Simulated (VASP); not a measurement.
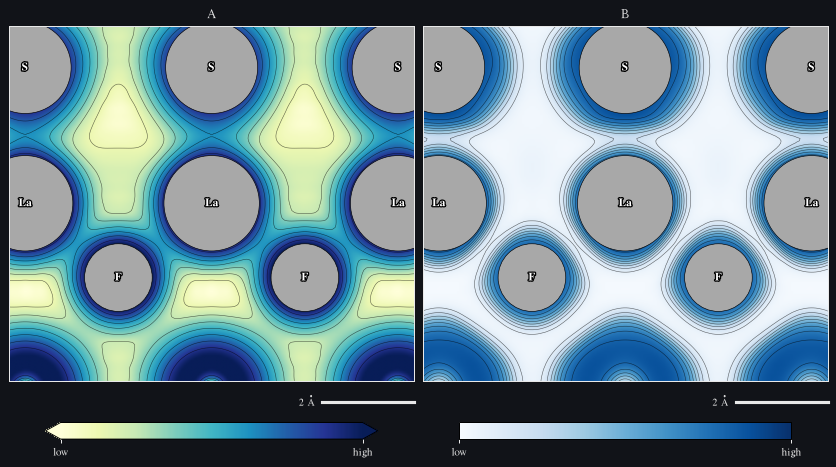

LaSF: 2 fields on the (010) plane of the conventional cell, with unlabelled colour scales. Grey discs cover the atomic cores.

Space group P4/nmm.

Method: Kohn-Sham DFT of a periodic cell, PBE, VASP PAW PBE potentials, recommended in VASP 6.6.1.

> Match the panels to the quantities (electron localisation function and valence pseudo-density).

Panel A: valence pseudo-density. Panel B: electron localisation function. From the grid: La–F (2.59 Å): the density is about 0.28 e/Å³ at the midpoint, with its minimum of 0.24 e/Å³ about 1.4 Å from La; the ELF is about 0.15 at the midpoint (an ionic contact with no shared pair). La–S (2.94 Å): ρ at the midpoint is about 0.26 e/Å³; the ELF peaks at about 0.90 in the valence shell of S, 0.9 Å from its nucleus, and drops to about 0.20 between the two atoms: a closed-shell, largely ionic contact.

Timing: the PBE single point behind this (6 atoms in its input) took 2.1 min of wall time on one MPI rank of Intel Xeon Platinum 8488C (Sapphire Rapids). Command: `mpirun -np 1 vasp_std > vasp.out`. The host was shared, so the time is rough.
